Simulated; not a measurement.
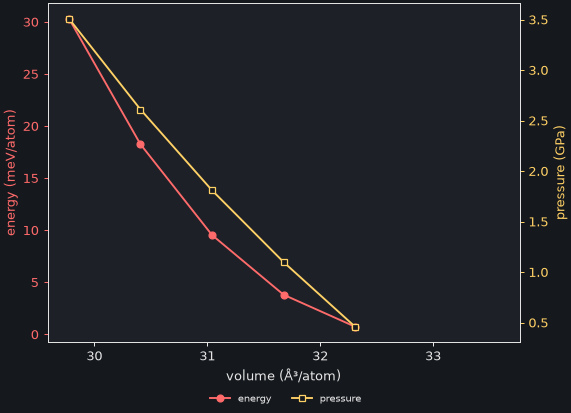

The figure shows the energy and pressure against volume for Br, space group Immm (No. 71).

Cell as given: a = 4.173 Å, b = 4.173 Å, c = 4.173 Å, α = 144.08°, β = 131.32°, γ = 61.96°; 1 atom.

Calculation: plane-wave DFT, no spin polarisation; energies at scaled volumes of the given cell, shape and fractions fixed, counted from the fit's minimum, third-order Birch-Murnaghan fit. Level: PBE.

```
       setting        value
        k mesh     13×13×13
   occupations  Fermi–Dirac
smearing width      0.05 eV
    potentials   built-in PAW
   wave cutoff       420 eV
density cutoff      1680 eV
```

The points at volume 32.94 Å³/atom and 33.58 Å³/atom are left out of the plot. What values does the calculation give there?

| volume (Å³/atom) | energy (meV/atom) | pressure (GPa) |
| --- | --- | --- |
| 32.94 | 0.04 | −0.10 |
| 33.58 | 1.44 | −0.60 |

Note: the atomic fractions, and in a volume scan the shape, are frozen while scaling, which makes layered, chain and framework solids too stiff.

The PBE equation of state behind this took 20 s (wall time) on 2 threads of Arm Neoverse V2. The host was shared, so the time is rough. The program was a development build.
